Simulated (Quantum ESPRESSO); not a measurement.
**Geometry relaxation, with input and output: C (part 2 of 2)**

Continued. System: C (P-1, 2 atoms in the cell). Method: Kohn-Sham DFT of a periodic cell, PBEsol with D3(BJ), GBRV 1.5 LDA, no spin polarisation (Quantum ESPRESSO 7.5); cutoff 299.32 eV, 9×9×9 k-mesh, fermi-dirac of 0.136 eV. The structure derives from an entry of the Crystallography Open Database. The settings are looser than a standard set-up, so the numbers are not reference values.

## Output, continued
```
     iteration #  3     ecut=    22.00 Ry     beta= 0.50
     Davidson diagonalization with overlap
     ethr =  3.79E-06,  avg # of iterations =  2.2

     total energy              =     -23.05808079 Ry
     estimated scf accuracy    <       0.00000300 Ry

     iteration #  4     ecut=    22.00 Ry     beta= 0.50
     Davidson diagonalization with overlap
     ethr =  3.75E-08,  avg # of iterations =  1.1

     total energy              =     -23.05808093 Ry
     estimated scf accuracy    <       0.00000002 Ry

     iteration #  5     ecut=    22.00 Ry     beta= 0.50
     Davidson diagonalization with overlap
     ethr =  2.31E-10,  avg # of iterations =  2.0

     total energy              =     -23.05808094 Ry
     estimated scf accuracy    <          5.9E-10 Ry

     iteration #  6     ecut=    22.00 Ry     beta= 0.50
     Davidson diagonalization with overlap
     ethr =  7.34E-12,  avg # of iterations =  2.0

     End of self-consistent calculation

     Number of k-points >= 100: set verbosity='high' to print the bands.

     the Fermi energy is     6.8993 ev

!    total energy              =     -23.05808095 Ry
     estimated scf accuracy    <          6.6E-11 Ry
     smearing contrib. (-TS)   =      -0.00029066 Ry
     internal energy E=F+TS    =     -23.05779029 Ry

     The total energy is F=E-TS. E is the sum of the following terms:
     one-electron contribution =      -5.56946227 Ry
     hartree contribution      =       6.73369277 Ry
     xc contribution           =      -7.24328991 Ry
     ewald contribution        =     -16.96386195 Ry
     DFT-D3 Dispersion         =      -0.01486893 Ry

     convergence has been achieved in   6 iterations

     Forces acting on atoms (cartesian axes, Ry/au):

     atom    1 type  1   force =     0.00633733   -0.01672635   -0.01438849
     atom    2 type  1   force =    -0.00633733    0.01672635    0.01438849

     Total force =     0.032464     Total SCF correction =     0.000011
     Energy error            =      9.6E-03 Ry
     Gradient error          =      1.7E-02 Ry/Bohr

     number of scf cycles    =   5
     number of bfgs steps    =   4

     energy             old  =     -23.0484891358 Ry
     energy             new  =     -23.0580809465 Ry

     CASE: energy            _new < energy            _old

     new trust radius        =       0.0166183393 bohr
     new conv_thr            =       0.0000000002 Ry

ATOMIC_POSITIONS (alat)
C               -0.0002201451        0.0001805582        0.4608164270
C                0.0002201451       -0.0001805582        2.3015046246

     NEW-OLD atomic charge density approx. for the potential

     Self-consistent Calculation

     iteration #  1     ecut=    22.00 Ry     beta= 0.50
     Davidson diagonalization with overlap
     ethr =  1.00E-06,  avg # of iterations =  5.0

     total energy              =     -23.05849313 Ry
     estimated scf accuracy    <       0.00003595 Ry

     iteration #  2     ecut=    22.00 Ry     beta= 0.50
     Davidson diagonalization with overlap
     ethr =  4.49E-07,  avg # of iterations =  1.0

     total energy              =     -23.05849324 Ry
     estimated scf accuracy    <       0.00000450 Ry

     iteration #  3     ecut=    22.00 Ry     beta= 0.50
     Davidson diagonalization with overlap
     ethr =  5.62E-08,  avg # of iterations =  1.4

     total energy              =     -23.05849380 Ry
     estimated scf accuracy    <       0.00000008 Ry

     iteration #  4     ecut=    22.00 Ry     beta= 0.50
     Davidson diagonalization with overlap
     ethr =  9.99E-10,  avg # of iterations =  1.3

     total energy              =     -23.05849381 Ry
     estimated scf accuracy    <          9.5E-10 Ry

     iteration #  5     ecut=    22.00 Ry     beta= 0.50
     Davidson diagonalization with overlap
     ethr =  1.18E-11,  avg # of iterations =  1.9

     End of self-consistent calculation

     Number of k-points >= 100: set verbosity='high' to print the bands.

     the Fermi energy is     6.9017 ev

!    total energy              =     -23.05849381 Ry
     estimated scf accuracy    <          7.1E-11 Ry
     smearing contrib. (-TS)   =      -0.00027425 Ry
     internal energy E=F+TS    =     -23.05821956 Ry

     The total energy is F=E-TS. E is the sum of the following terms:
     one-electron contribution =      -5.57362478 Ry
     hartree contribution      =       6.73541804 Ry
     xc contribution           =      -7.24352367 Ry
     ewald contribution        =     -16.96162043 Ry
     DFT-D3 Dispersion         =      -0.01486872 Ry

     convergence has been achieved in   5 iterations

     Forces acting on atoms (cartesian axes, Ry/au):

     atom    1 type  1   force =     0.00329859   -0.00270072   -0.00350791
     atom    2 type  1   force =    -0.00329859    0.00270072    0.00350791

     Total force =     0.007808     Total SCF correction =     0.000011
     Energy error            =      4.1E-04 Ry
     Gradient error          =      3.5E-03 Ry/Bohr

     number of scf cycles    =   6
     number of bfgs steps    =   5

     energy             old  =     -23.0580809465 Ry
     energy             new  =     -23.0584938107 Ry

     CASE: energy            _new < energy            _old

     new trust radius        =       0.0052239568 bohr
     new conv_thr            =            3.5E-11 Ry

ATOMIC_POSITIONS (alat)
C               -0.0000211864       -0.0000104566        0.4601077086
C                0.0000211864        0.0000104566        2.3022133430

     NEW-OLD atomic charge density approx. for the potential

     Self-consistent Calculation

     iteration #  1     ecut=    22.00 Ry     beta= 0.50
     Davidson diagonalization with overlap
     ethr =  1.00E-06,  avg # of iterations =  2.6

     Threshold (ethr) on eigenvalues was too large:
     Diagonalizing with lowered threshold

     Davidson diagonalization with overlap
     ethr =  3.98E-08,  avg # of iterations =  1.2

     total energy              =     -23.05851922 Ry
     estimated scf accuracy    <       0.00000323 Ry

     iteration #  2     ecut=    22.00 Ry     beta= 0.50
     Davidson diagonalization with overlap
     ethr =  4.04E-08,  avg # of iterations =  1.0

     total energy              =     -23.05851923 Ry
     estimated scf accuracy    <       0.00000041 Ry

     iteration #  3     ecut=    22.00 Ry     beta= 0.50
     Davidson diagonalization with overlap
     ethr =  5.14E-09,  avg # of iterations =  1.3

     total energy              =     -23.05851928 Ry
     estimated scf accuracy    <          7.6E-09 Ry

     iteration #  4     ecut=    22.00 Ry     beta= 0.50
     Davidson diagonalization with overlap
     ethr =  9.50E-11,  avg # of iterations =  1.2

     total energy              =     -23.05851928 Ry
     estimated scf accuracy    <          8.0E-11 Ry

     iteration #  5     ecut=    22.00 Ry     beta= 0.50
     Davidson diagonalization with overlap
     ethr =  1.00E-12,  avg # of iterations =  1.9

     End of self-consistent calculation

     Number of k-points >= 100: set verbosity='high' to print the bands.

     the Fermi energy is     6.9021 ev

!    total energy              =     -23.05851928 Ry
     estimated scf accuracy    <          6.3E-12 Ry
     smearing contrib. (-TS)   =      -0.00026896 Ry
     internal energy E=F+TS    =     -23.05825031 Ry

     The total energy is F=E-TS. E is the sum of the following terms:
     one-electron contribution =      -5.57374195 Ry
     hartree contribution      =       6.73544488 Ry
     xc contribution           =      -7.24352419 Ry
     ewald contribution        =     -16.96156038 Ry
     DFT-D3 Dispersion         =      -0.01486867 Ry

     convergence has been achieved in   5 iterations

     Forces acting on atoms (cartesian axes, Ry/au):

     atom    1 type  1   force =     0.00031704    0.00015601   -0.00002334
     atom    2 type  1   force =    -0.00031704   -0.00015601    0.00002334

     Total force =     0.000501     Total SCF correction =     0.000003
     Energy error            =      2.5E-05 Ry
     Gradient error          =      3.2E-04 Ry/Bohr

     number of scf cycles    =   7
     number of bfgs steps    =   6

     energy             old  =     -23.0584938107 Ry
     energy             new  =     -23.0585192786 Ry

     CASE: energy            _new < energy            _old

     new trust radius        =       0.0001523376 bohr
     new conv_thr            =            4.0E-12 Ry

ATOMIC_POSITIONS (alat)
C               -0.0000020112       -0.0000008988        0.4601019831
C                0.0000020112        0.0000008988        2.3022190685

     NEW-OLD atomic charge density approx. for the potential

     Self-consistent Calculation

     iteration #  1     ecut=    22.00 Ry     beta= 0.50
     Davidson diagonalization with overlap
     ethr =  1.00E-06,  avg # of iterations =  2.0

     Threshold (ethr) on eigenvalues was too large:
     Diagonalizing with lowered threshold

     Davidson diagonalization with overlap
     ethr =  1.24E-10,  avg # of iterations =  1.9

     total energy              =     -23.05851934 Ry
     estimated scf accuracy    <       0.00000001 Ry

     iteration #  2     ecut=    22.00 Ry     beta= 0.50
     Davidson diagonalization with overlap
     ethr =  1.33E-10,  avg # of iterations =  1.0

     total energy              =     -23.05851934 Ry
     estimated scf accuracy    <          1.2E-09 Ry

     iteration #  3     ecut=    22.00 Ry     beta= 0.50
     Davidson diagonalization with overlap
     ethr =  1.46E-11,  avg # of iterations =  2.0

     total energy              =     -23.05851934 Ry
     estimated scf accuracy    <          1.2E-11 Ry

     iteration #  4     ecut=    22.00 Ry     beta= 0.50
     Davidson diagonalization with overlap
     ethr =  1.55E-13,  avg # of iterations =  1.4

     End of self-consistent calculation

     Number of k-points >= 100: set verbosity='high' to print the bands.

     the Fermi energy is     6.9021 ev

!    total energy              =     -23.05851934 Ry
     estimated scf accuracy    <          1.4E-13 Ry
     smearing contrib. (-TS)   =      -0.00026892 Ry
     internal energy E=F+TS    =     -23.05825041 Ry

     The total energy is F=E-TS. E is the sum of the following terms:
     one-electron contribution =      -5.57374028 Ry
     hartree contribution      =       6.73544397 Ry
     xc contribution           =      -7.24352402 Ry
     ewald contribution        =     -16.96156140 Ry
     DFT-D3 Dispersion         =      -0.01486867 Ry

     convergence has been achieved in   4 iterations

     Forces acting on atoms (cartesian axes, Ry/au):

     atom    1 type  1   force =     0.00003009    0.00001345    0.00000476
     atom    2 type  1   force =    -0.00003009   -0.00001345   -0.00000476

     Total force =     0.000047     Total SCF correction =     0.000001
     Energy error            =      5.8E-08 Ry
     Gradient error          =      3.0E-05 Ry/Bohr

     bfgs converged in   8 scf cycles and   7 bfgs steps
     (criteria: energy <  1.0E-05 Ry, force <  4.0E-04 Ry/Bohr)

     End of BFGS Geometry Optimization

     Final energy             =     -23.0585193362 Ry

     File ./tmp/pwscf.bfgs deleted, as requested
Begin final coordinates

ATOMIC_POSITIONS (alat)
C               -0.0000020112       -0.0000008988        0.4601019831
C                0.0000020112        0.0000008988        2.3022190685
End final coordinates

=------------------------------------------------------------------------------=
   JOB DONE.
=------------------------------------------------------------------------------=
```

## Trajectory as extended XYZ (Å, eV, eV/Å), 8 frames, from step=0 to step=7
```
2
Lattice="1.2280 0.7090 3.3470 -1.2280 0.7090 3.3470 0.0000 -1.4180 3.3470" Properties=species:S:1:pos:R:3:forces:R:3 step=0 energy=-311.72392
C     0.0310   -0.1173    1.7691   -0.9382  15.4572  -1.8638
C    -0.0310    0.1173    8.2719    0.9382 -15.4572   1.8638
2
Lattice="1.2280 0.7090 3.3470 -1.2280 0.7090 3.3470 0.0000 -1.4180 3.3470" Properties=species:S:1:pos:R:3:forces:R:3 step=1 energy=-311.99052
C     0.0151    0.1449    1.7375   -2.4527  -7.6689  -1.2000
C    -0.0151   -0.1449    8.3035    2.4527   7.6689   1.2000
2
Lattice="1.2280 0.7090 3.3470 -1.2280 0.7090 3.3470 0.0000 -1.4180 3.3470" Properties=species:S:1:pos:R:3:forces:R:3 step=2 energy=-313.22206
C    -0.0208    0.0630    1.7176    2.8966  -5.7879  -1.4014
C     0.0208   -0.0630    8.3234   -2.8966   5.7879   1.4014
2
Lattice="1.2280 0.7090 3.3470 -1.2280 0.7090 3.3470 0.0000 -1.4180 3.3470" Properties=species:S:1:pos:R:3:forces:R:3 step=3 energy=-313.59067
C    -0.0068   -0.0330    1.6907    0.6106   3.7616  -0.6044
C     0.0068    0.0330    8.3503   -0.6106  -3.7616   0.6044
2
Lattice="1.2280 0.7090 3.3470 -1.2280 0.7090 3.3470 0.0000 -1.4180 3.3470" Properties=species:S:1:pos:R:3:forces:R:3 step=4 energy=-313.72117
C    -0.0015    0.0041    1.6831    0.1629  -0.4301  -0.3699
C     0.0015   -0.0041    8.3579   -0.1629   0.4301   0.3699
2
Lattice="1.2280 0.7090 3.3470 -1.2280 0.7090 3.3470 0.0000 -1.4180 3.3470" Properties=species:S:1:pos:R:3:forces:R:3 step=5 energy=-313.72679
C    -0.0008    0.0007    1.6751    0.0848  -0.0694  -0.0902
C     0.0008   -0.0007    8.3660   -0.0848   0.0694   0.0902
2
Lattice="1.2280 0.7090 3.3470 -1.2280 0.7090 3.3470 0.0000 -1.4180 3.3470" Properties=species:S:1:pos:R:3:forces:R:3 step=6 energy=-313.72714
C    -0.0001    0.0000    1.6725    0.0082   0.0040  -0.0006
C     0.0001    0.0000    8.3685   -0.0082  -0.0040   0.0006
2
Lattice="1.2280 0.7090 3.3470 -1.2280 0.7090 3.3470 0.0000 -1.4180 3.3470" Properties=species:S:1:pos:R:3:forces:R:3 step=7 energy=-313.72714
C     0.0000    0.0000    1.6725    0.0008   0.0003   0.0001
C     0.0000    0.0000    8.3686   -0.0008  -0.0003  -0.0001
```

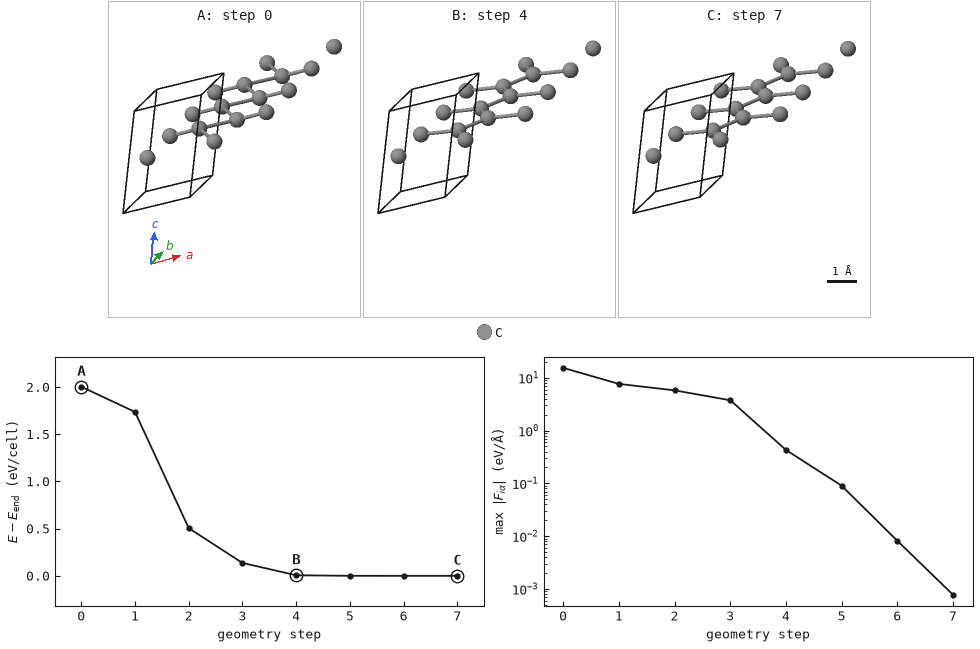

**Figure 1.** Frames of the relaxation (ball-and-stick view of the reduced cell, repeated 2 × 4 × 1, seen slightly off an axis) above the curves, on which the letters mark them (steps are counted from 0).

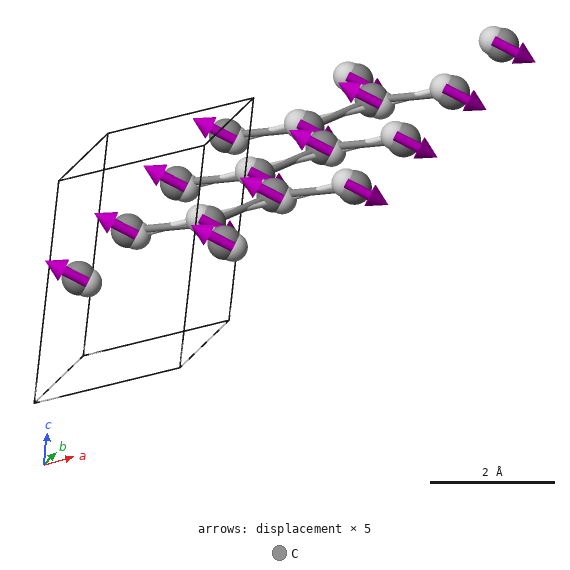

**Figure 2.** Start (faint) and end (solid) with the displacements as pink arrows, magnified 5 times (ball-and-stick view of the reduced cell, repeated 2 × 4 × 1, seen slightly off an axis). After 7 geometry steps the energy has fallen by 2.003 eV per cell of the calculation. The largest force component goes from 15 to 0.00077 eV/Å. The largest moves, 0.16 Å, are those of C1 and C2. The cell stays as it was. Distances before and after: C1–C2 1.200 → 1.418 Å. Among the angles that change: C2–C1–C2 103.7° → 120.0°, C2–C1–C2 129.4° → 120.0°. The space group (tolerance 0.01 Å) goes from P-1 (No. 2) to R-3m (No. 166). (Atoms are counted from 1 in the order of the input.)

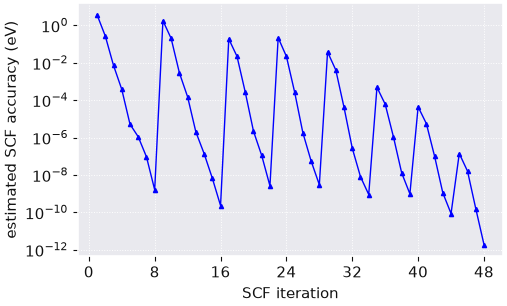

**Figure 3.** Convergence of the self-consistent field: estimated SCF accuracy against the iteration. The field takes 48 iterations in all.

This output came from the following input.

## Input
```
&CONTROL
  calculation = 'relax'
  prefix = 'pwscf'
  outdir = './tmp'
  pseudo_dir = './pseudo'
  tprnfor = .true.
  disk_io = 'low'
  nstep = 40
  forc_conv_thr = 0.0004
  etot_conv_thr = 1d-05
/
&SYSTEM
  ibrav = 0
  A = 3.63499837
  nat = 2
  ntyp = 1
  ecutwfc = 22
  ecutrho = 180
  nbnd = 9
  input_dft = 'pbesol'
  occupations = 'smearing'
  smearing = 'fd'
  degauss = 0.00999582
  vdw_corr = 'grimme-d3'
  dftd3_version = 4
/
&ELECTRONS
  conv_thr = 4d-10
  electron_maxstep = 120
  mixing_beta = 0.5
/
&IONS
  ion_dynamics = 'bfgs'
/
ATOMIC_SPECIES
C     12.0110 c_lda_v1.2.uspp.F.UPF
CELL_PARAMETERS alat
   0.3378340855    0.1950485992    0.9207736839
  -0.3378340855    0.1950485992    0.9207736839
   0.0000000000   -0.3900971983    0.9207736839
ATOMIC_POSITIONS alat
C      0.0085355707   -0.0322780212    0.4866874439
C     -0.0085355707    0.0322780212    2.2756336077
K_POINTS automatic
9 9 9 0 0 0
```

Run as:
```bash
OMP_NUM_THREADS=1 pw.x -in pw.in > pw.out
```

## Key numbers

| quantity | value |
| --- | --- |
| outcome | converged |
| space group (tolerance 0.01 Å) | P-1 (2) → R-3m (166) |
| electrons treated | 8 |
| free energy | −313.7271 eV |
| Fermi energy | 6.902 eV |
| gap on the k-point mesh | 0.65 eV |
| final volume | 17.48 Å³ |
| largest force (length of the vector) at the end | 0.001 eV/Å |
| final cell | a = 3.635 Å, b = 3.635 Å, c = 3.635 Å, α = 39.49°, β = 39.49°, γ = 39.49° |
| hardware | 1 thread of Intel Xeon (Sapphire Rapids), 16 GiB of memory available, shared host |
| wall time | 1.7 min |
| peak memory | 0.05 GiB |

Settings noted for this run: ecut_scale set to 0.5. The settings depart from the standard set-up of this series, which can bear on the numbers. Further notes kept with the run: potentials made for another functional. Points of doubt noted for this run: potentials made for another functional. The mesh needn't hold the band edges, so the true gap of this method can differ.
